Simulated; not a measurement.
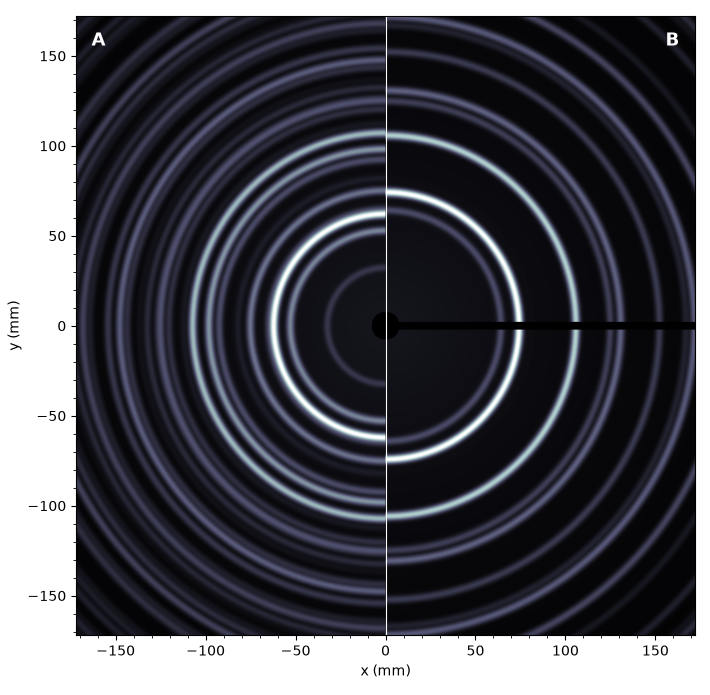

Simulated X-ray powder rings on a flat area detector normal to the beam: λ = 0.3100 Å, sample-to-detector distance 500 mm, axes in mm from the beam centre, for a fine-grained powder without texture. Kinematic intensities with B = 0.8 Å² for all atoms, without absorption; brightness goes as intensity to the power 0.5, clipped at the top. Reflections closer than the ring width show as one ring. The left and right halves show two different samples, each scaled to its strongest ring.

Structure 1:
```
Fe O
1.0
     8.32000    0.00000    0.00000
     0.00000    8.32000    0.00000
     0.00000    0.00000    8.32000
Fe O
24 32
Direct
  0.50000 0.00000 0.50000
  0.25000 0.25000 0.25000
  0.12500 0.62500 0.12500
  0.12500 0.87500 0.37500
  0.37500 0.87500 0.12500
  0.37500 0.62500 0.37500
  0.50000 0.50000 0.00000
  0.25000 0.75000 0.75000
  0.12500 0.12500 0.62500
  0.12500 0.37500 0.87500
  0.37500 0.37500 0.62500
  0.37500 0.12500 0.87500
  0.00000 0.00000 0.00000
  0.75000 0.25000 0.75000
  0.62500 0.62500 0.62500
  0.62500 0.87500 0.87500
  0.87500 0.87500 0.62500
  0.87500 0.62500 0.87500
  0.00000 0.50000 0.50000
  0.75000 0.75000 0.25000
  0.62500 0.12500 0.12500
  0.62500 0.37500 0.37500
  0.87500 0.37500 0.12500
  0.87500 0.12500 0.37500
  0.37500 0.37500 0.37500
  0.87500 0.12500 0.12500
  0.12500 0.12500 0.37500
  0.12500 0.87500 0.12500
  0.37500 0.12500 0.12500
  0.37500 0.87500 0.37500
  0.12500 0.37500 0.12500
  0.62500 0.12500 0.37500
  0.37500 0.87500 0.87500
  0.87500 0.62500 0.62500
  0.12500 0.62500 0.87500
  0.12500 0.37500 0.62500
  0.37500 0.62500 0.62500
  0.37500 0.37500 0.87500
  0.12500 0.87500 0.62500
  0.62500 0.62500 0.87500
  0.87500 0.37500 0.87500
  0.37500 0.12500 0.62500
  0.62500 0.12500 0.87500
  0.62500 0.87500 0.62500
  0.87500 0.12500 0.62500
  0.87500 0.87500 0.87500
  0.62500 0.37500 0.62500
  0.12500 0.12500 0.87500
  0.87500 0.87500 0.37500
  0.37500 0.62500 0.12500
  0.62500 0.62500 0.37500
  0.62500 0.37500 0.12500
  0.87500 0.62500 0.12500
  0.87500 0.37500 0.37500
  0.62500 0.87500 0.12500
  0.12500 0.62500 0.37500
```

Structure 2:
```cif
data_structure
_symmetry_space_group_name_H-M 'P 1'
_symmetry_Int_Tables_number 1
_cell_length_a 4.2110
_cell_length_b 4.2110
_cell_length_c 4.2110
_cell_angle_alpha 90.000
_cell_angle_beta 90.000
_cell_angle_gamma 90.000
_cell_volume 74.67
loop_
_atom_site_label
_atom_site_type_symbol
_atom_site_fract_x
_atom_site_fract_y
_atom_site_fract_z
_atom_site_occupancy
Mg1 Mg 0.00000 0.00000 0.00000 1
O1 O 0.50000 0.00000 0.00000 1
Mg2 Mg 0.00000 0.50000 0.50000 1
O2 O 0.50000 0.50000 0.50000 1
Mg3 Mg 0.50000 0.00000 0.50000 1
O3 O 0.00000 0.00000 0.50000 1
Mg4 Mg 0.50000 0.50000 0.00000 1
O4 O 0.00000 0.50000 0.00000 1
```

All cells are input geometries of electronic-structure calculations (not necessarily at equilibrium).

> Which structure gives which half?

Half A is structure 1 (Fe3O4): 111 at 32.3 mm (d = 4.80 Å), 220 at 52.9 mm (d = 2.94 Å), 311 + 222 at 62.4 mm (d = 2.51 + 2.40 Å), 400 at 75.1 mm (d = 2.08 Å).
Half B is structure 2 (MgO): 111 at 64.1 mm (d = 2.43 Å), 200 at 74.2 mm (d = 2.11 Å), 220 at 105.8 mm (d = 1.489 Å), 311 at 124.9 mm (d = 1.270 Å).

Cost: of two timed runs behind this (inputs of 2 to 14 atoms), the shorter needed 1.2 s of wall time and the longer 15 s, on 2 to 4 threads of Arm Neoverse V2 or Intel Xeon Platinum 8259CL (Skylake/Cascade Lake). Launch command of the longer: `dft run input.yaml --threads 4 --pin off --max-ram 9216MiB --backend cpu --events-out ev --progress --plain --runs-dir out`. The hosts were shared, and the program was a development build.
